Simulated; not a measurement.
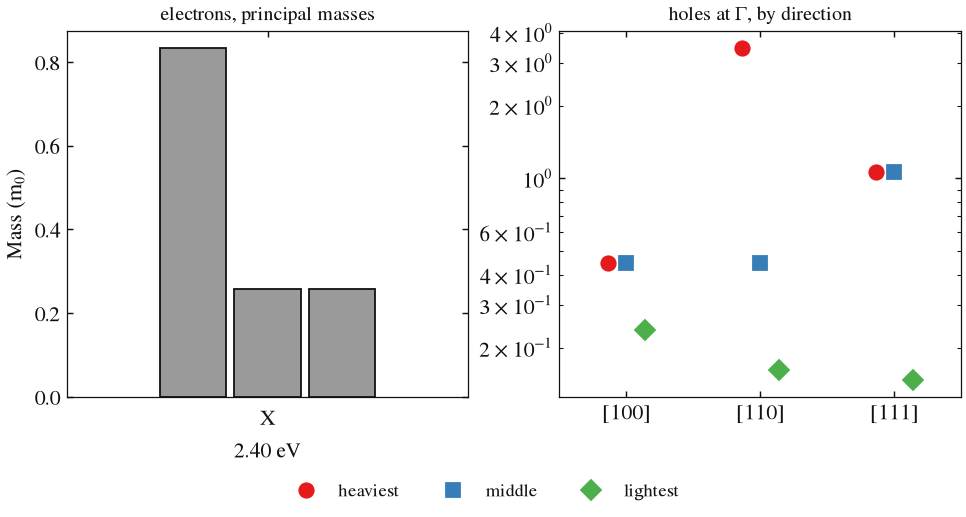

Effective masses at the band extrema of zincblende BeSe, space group F-43m, 2 atoms in the primitive cell, in a cell relaxed beforehand (cubic a = 5.081 Å), in units of the free-electron mass, from finite differences of the levels. Left, the three principal masses of each conduction valley, with its energy above the valence top; right, the masses of the bands that meet at the valence top.

Computed with an electronic-structure code: LDA, all-electron LAPW, no spin polarisation, no spin-orbit coupling, 8×8×8 k mesh.

Question: What are the masses of the lowest valley?

Answer: It lies at X, 2.40 eV above the valence top, with one mass of 0.833 and two of 0.257. Its 3 equivalent valleys give a density-of-states mass N^(2/3) (m1 m2 m3)^(1/3) = 0.792, and averaged over them a conductivity mass 3/(1/m1 + 1/m2 + 1/m3) = 0.334.

Question: How do the hole masses depend on direction?

Answer: Along [100] 0.446, 0.446 and 0.237; along [110] 3.48, 0.446 and 0.162; along [111] 1.07, 1.07 and 0.147.

Spin-orbit coupling is left out, which matters for Se. LDA, GGA and most meta-GGA functionals understate gaps. Without spin-orbit coupling the bands that meet at the top aren't the heavy and light holes of experiment. An understated gap makes light masses too light.

Cost: a run of the calculation behind this (2 atoms in its input) needed 7.9 s of wall time on one thread of Arm Neoverse V1, with a peak memory of 0.23 GiB. Launch command: `dft run input.yaml --threads 1 --pin off --max-ram 3072MiB --backend cpu --events-out ev --progress --plain --runs-dir out`. The host was shared with other jobs. The program was a development build.
